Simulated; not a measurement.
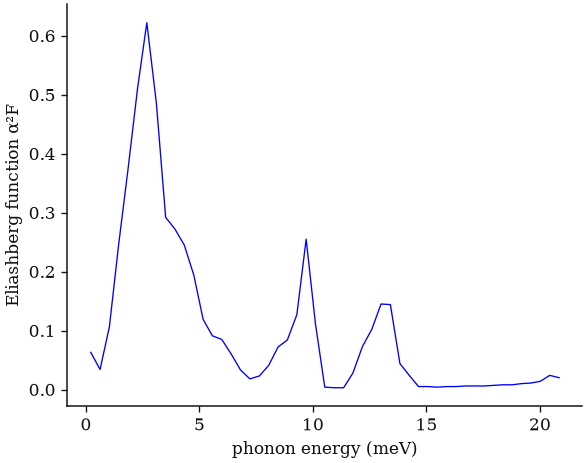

The picture above shows the Eliashberg function α²F against phonon energy for NaHg₂, space group P6/mmm (No. 191).

Cell as given: a = 5.194 Å, b = 5.194 Å, c = 3.333 Å, α = 90.00°, β = 90.00°, γ = 120.00°; 3 atoms.

How it was computed, with an electronic-structure code: plane-wave density functional theory, PAW datasets, Methfessel-Paxton smearing 0.2 eV: Eliashberg function alpha2F from a displaced supercell, averaged over each step of the axis. Level: PBE, no spin polarisation.

- PAW set: soft_2
- wave cutoff: 420 eV
- k mesh: 8×8×10
- supercell: (2, 2, 2)
- fine mesh: 16×16×20

> Where are the peaks of the Eliashberg function, and where does it end?

The strongest peak lies near 2.7 meV, with others near 9.7 and 13.0 meV; the spectrum ends near 21.0 meV.

Limits of the calculation: no spin-orbit coupling, which matters for these elements; not converged in the fine mesh; small supercell, couplings not converged in it.

The PBE phonon run behind this needed 3.7 min of wall time on 8 threads of Arm Neoverse V1, with a peak memory of 6.9 GiB. The host was shared, so the time is rough. The program was a development build.
